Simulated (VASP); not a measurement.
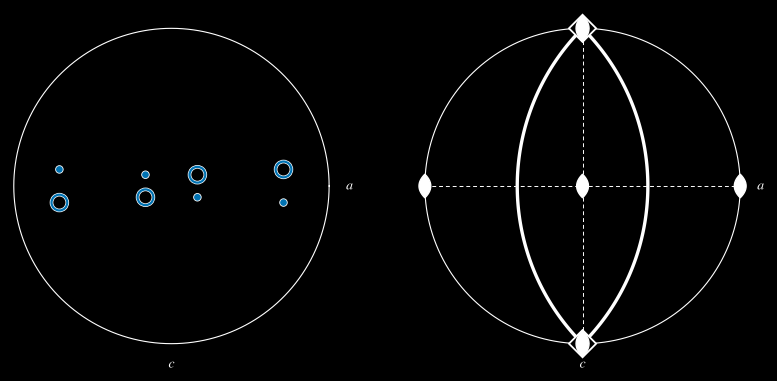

Stereographic projection: filled dots lie in the upper hemisphere, open rings in the lower; heavy lines are mirror planes (a heavy rim: a mirror in the plane of the page); lens, triangle, square and hexagon are 2-, 3-, 4- and 6-fold axes, a lens in an open square is −4, a triangle in an open hexagon −6; thin dashed diameters join the ends of axes that lie in the page; a small open circle marks inversion. The b axis points at the viewer. Left: one general form; right: the symmetry elements. Computed from the symmetry operations of a computed or model structure of composition GeSe2.

Question: Identify the point group and its elements.

Answer: -42m (D2d), order 8, tetragonal system: one −4 axis, two twofold axes, two mirror planes.

Question: Which physical properties does it allow?

Answer: It is not centrosymmetric; not polar, but piezoelectricity is allowed; it is not chiral.

The PBE single point behind this (6 atoms in its input) took 1.7 min of wall time on one MPI rank of AMD EPYC 9R45 (Zen 5). The command was `mpirun -np 1 vasp_std > vasp.out`. The host was shared with other jobs, which can slow a run.
